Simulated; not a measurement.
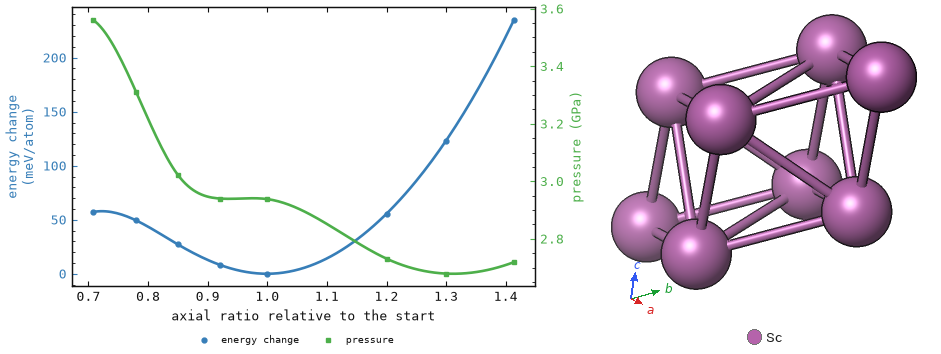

Computed with an electronic-structure code: deformation of a crystal at fixed volume, lengths along the axis scaled against those across it, fractional coordinates fixed, by plane-wave density functional theory with PAW datasets, free energies less that of the undisturbed cell, pressure positive in compression; scalar-relativistic. Level: PBE, no spin polarisation.

```tsv
setting	value
wave cutoff	420 eV
k mesh	20×20×20
occupations	Gaussian
smearing width	0.15 eV
k shift	(0, 0, 0) (mesh steps)
start	as given
path	tetragonal
axis direction	(0, 0, 1) (Cartesian unit vector)
```

Starting cell:
```yaml
crystal:
  lattice:
    - [0.00000, 2.27050, 2.27050]
    - [2.27050, 0.00000, 2.27050]
    - [2.27050, 2.27050, 0.00000]
  atoms:
    - { symbol: Sc, position: [0.00000, 0.00000, 0.00000] }
```

Energy change and pressure against relative axial ratio for Sc, space group Fm-3m (No. 225). The cell is drawn beside the plot.

The energy change is 57 meV/atom at relative axial ratio 0.707 and 235 meV/atom at 1.414; the lowest computed point is at relative axial ratio 1.000 (0 meV/atom), and no other minimum shows. The pressure goes from 3.562 GPa at relative axial ratio 0.707 to 2.719 GPa at 1.414, not monotonically, with a low of 2.679 GPa at 1.300.

Limits of the calculation: reference crystal is not relaxed.

Run times: 8 of the runs behind this (PBE single point) took 4.7 to 14 s of wall time each (median 11 s), on one thread (processor not recorded). Launch command: `dft run input.yaml --threads 1 --pin off --max-ram 1228MiB --backend cpu --events-out ev --progress --plain --runs-dir out`. The program was a development build.
